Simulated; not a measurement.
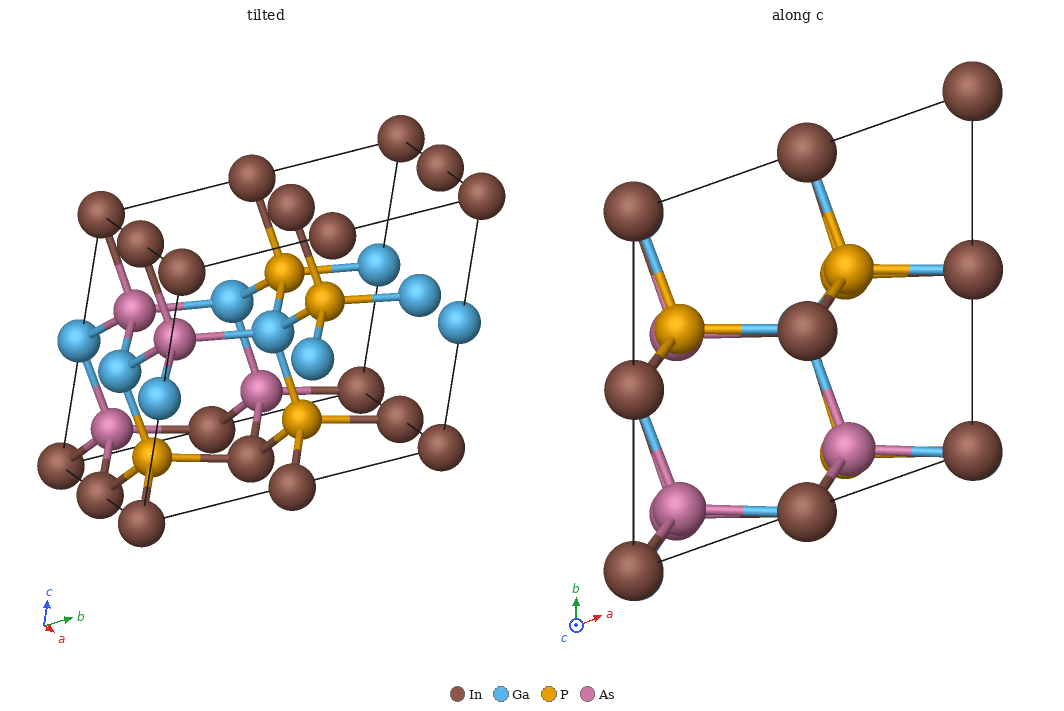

This ball-and-stick model is shown slightly off an axis and along the c axis. The unit cell is drawn as a box.

InGaAsP, a = 8.15 Å, b = 8.15 Å, c = 8.17 Å, α = 60.09°, β = 60.10°, γ = 60.02°.

Computational set-up: DFT PBEsol, scalar-relativistic, plane waves, PAW, a basis cut at 420 eV, k-points about 0.16 Å⁻¹ apart, Gaussian smearing of 0.1 eV, no spin polarisation.

Does it come out as a metal, or with a gap?

Answer. A semiconductor at this level, with a gap of 0.13 eV on the k-mesh (the true edges may lie between mesh points, so the gap can be somewhat smaller).

Its origin is a structure listed in the Materials Project, with elements exchanged, so it need not be a known form of the compound. The structure drawn was relaxed with DFT PBEsol, scalar-relativistic, plane waves, PAW.
